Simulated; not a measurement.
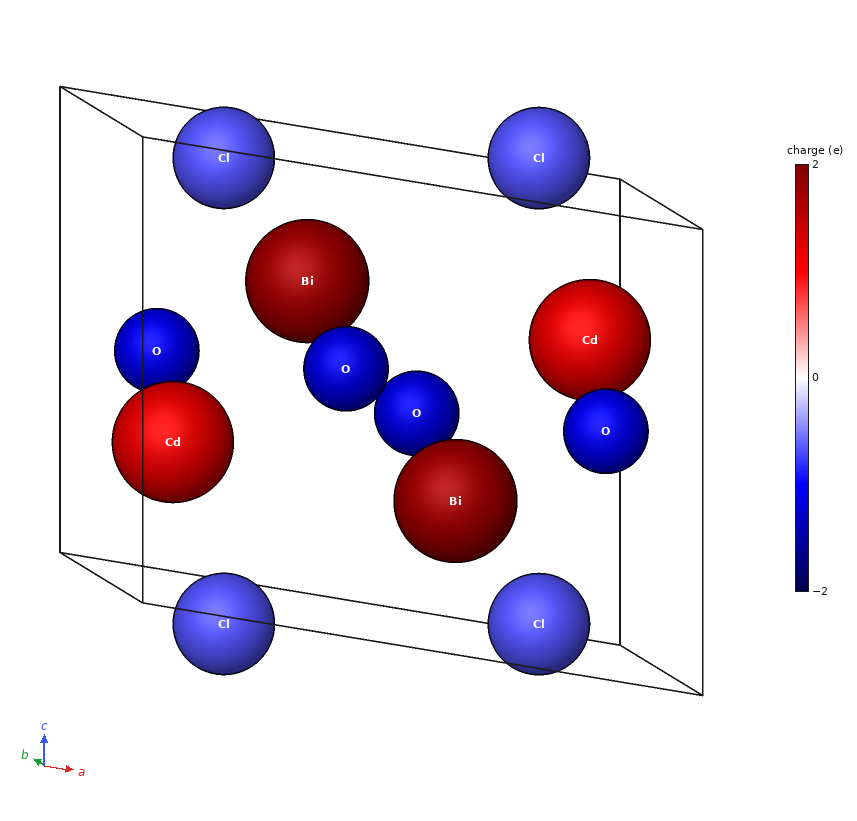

View slightly off an axis, drawn as a spheres-only model. Lines trace the edges of the simulation cell. The atoms of this CdBiClO2 cell are coloured by their Bader charge.

The numbers come from DFT, PAW plane waves, PBE, using plane waves to 420 eV, 4×6×5 k-points, Gaussian smearing of 0.033 eV, no spin polarisation.

### Who donates electrons here and who accepts them?

Most positive: Bi; most negative: O. Charges: about Cd +1.2 e; Bi +1.8 e; Cl -0.7 e; O -1.2 to -1.1 e.

The structure is a measured structure from the Crystallography Open Database, scaled to 98.5 % of the listed volume; no relaxation was done. It was the input of a calculation with the program.

At this level of theory the cell isn't at rest (compressed, at 6 GPa and force components up to 1.0 eV/Å), so its distances can differ from those at equilibrium, the more so the softer the solid.

Cost: the run behind this (10 atoms in its input) took 2.4 min of wall time on one thread (processor not recorded). The program was a development build.
